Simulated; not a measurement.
This input was run:

```
crystal:
  lattice:
    - [0.0, 4.3765261732, 4.3090560501]
    - [2.5161788824, 0.0, 4.3090560501]
    - [2.5161788824, 4.3765261732, 0.0]
  atoms:
    - { symbol: Ti, position: [0.0, 0.0, 0.0] }
    - { symbol: Ti, position: [0.25, 0.25, 0.25] }
    - { symbol: Ge, position: [0.6678956265, 0.6678956265, 0.3321043735] }
    - { symbol: Ge, position: [0.3321043735, 0.3321043735, 0.6678956265] }
    - { symbol: Ge, position: [0.5821043735, 0.5821043735, 0.9178956265] }
    - { symbol: Ge, position: [0.9178956265, 0.9178956265, 0.5821043735] }
basis:
  ecutwfc: 500
kpoints:
  mp_grid: { grid: [10, 10, 10] }
  band_path:
    path:
      - [[0.0, 0.0, 0.0], [-0.5, -0.5, 0.0], [0.0, -0.5, 0.5], [0.5, 0.0, 0.5], [0.0, 0.0, 0.0], [0.0, 0.41787799, 0.41787799]]
      - [[0.0, -0.41787799, 0.58212201], [0.0, -0.5, 0.5]]
      - [[-0.5, -0.5, 0.0], [-0.5, -0.25260802, 0.24739198]]
      - [[0.5, 0.25260802, 0.75260802], [0.5, 0.0, 0.5]]
    npoints: 14
hamiltonian:
  xc: r2scan
scf:
  occupations: { method: gaussian, width: 0.1 }
  n_extra_bands: 15
output:
  forces: true
  stress: true
  eigenvalues: true
  populations: true
  dos: { projected: true, de: 0.02, nscf_kmesh: { grid: [15, 15, 15] } }
  bader: true
  write_density: true
  write_potential: true
  elf: true
  volumetric_format: npy
```

Launched with:
```bash
dft run input.yaml --threads 1 --pin off --max-ram 2560MiB --backend cpu --events-out ev --progress --plain --runs-dir out
```

What will the band structure look like? The path is Γ–Y–T–Z–Γ–Σ0|U0–T|Y–C0|A0–Z.

A metal: 3 bands cross the Fermi level along this path. Bands cross the Fermi level on Γ–Y, Z–Γ, Γ–Σ0 and U0–T, and not on Y–T, T–Z, Y–C0 and A0–Z. At T the nearest levels lie 0.65 eV below and 1.05 eV above the Fermi level.

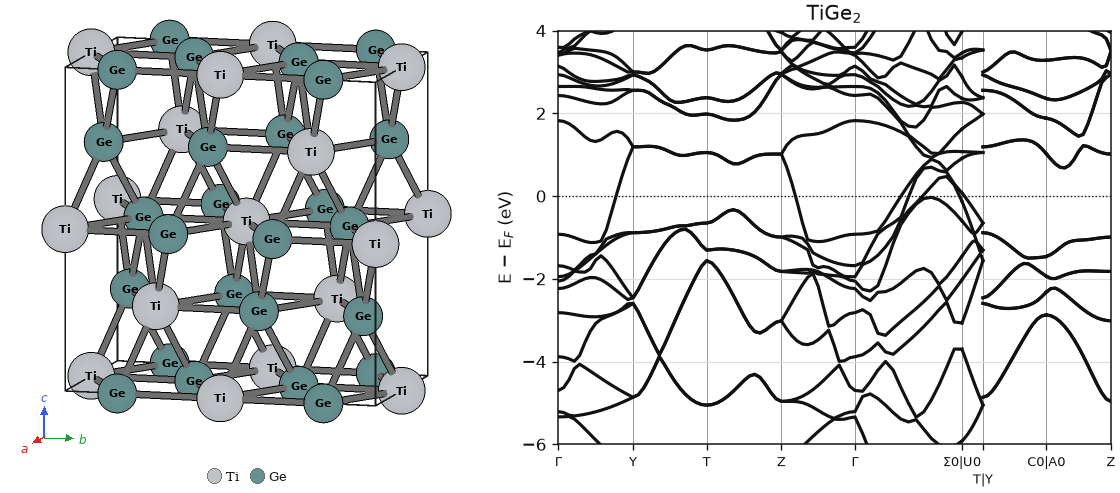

Band structure, beside the structure. Energies are counted from the Fermi level.

Run time: the r2SCAN single point behind this (6 atoms in its input) took 4 min on one thread of Intel Xeon 6975P-C (Granite Rapids). The host was shared, and the program was a development build.
